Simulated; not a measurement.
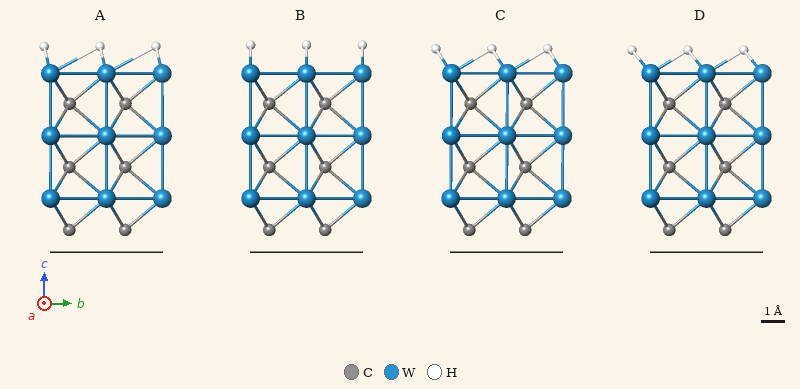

4 geometries from one constrained relaxation of a slab of composition HW₃C₃ (cut from the P-6m2 phase), in shuffled order. The picture is a ball-and-stick view of the 2 × 2 repeat of the cell, outlined in the plane, without the vacuum, seen along the a axis.

Case: H put at a bridge W-W site. The slab is the (0 0 1) face of WC with H on it. 3 atoms are held fixed.

These are results of DFT PBEsol, scalar-relativistic, plane waves, PAW, not measurements. Set-up: plane-wave cutoff 420 eV; k-point mesh 12 × 12 × 1; occupations gaussian; smearing width 0.1 eV; no spin polarisation; dipole correction; atoms relaxed in a fixed cell; force threshold 0.03 eV/Å; at most 70 steps.

### Put them in the order of the run, from the start to the converged end.

B, A, C, D. They are steps 0, 2, 4, 7, at +0.233 eV per cell of the calculation, +0.196 eV per cell of the calculation, +34.2 meV per cell of the calculation relative to the last. The energy falls by 0.233 eV per cell of the calculation in 6 accepted moves (7 points after the start). Largest force component left free by the constraints: 0.24 eV/Å at the start, 0.012 eV/Å at the end. 1 step only repeated the SCF at the same geometry. The atom that moves furthest is the H atom (0.87 Å at 75° to the normal (−c side)). Largest moves by element: H 0.87 Å, C 0.01 Å, W 0.01 Å. The lattice vectors keep their values. Some distances before and after: H–W 2.818 → 1.972 Å, H–W 1.934 → 1.973 Å, C–W 2.151 → 2.161 Å, W–W 2.795 → 2.804 Å. Among the angles between lasting bonds that change: W–H–W 97.1° → 94.5°. Cost: 52 s on 2 threads of Intel(R) Xeon(R) 6975P-C (Granite Rapids) (shared host), peak memory 0.61 GiB.

Limits of the set-up: the periodic images lie only 2.9 Å apart, so the values are limited by the cell's size.
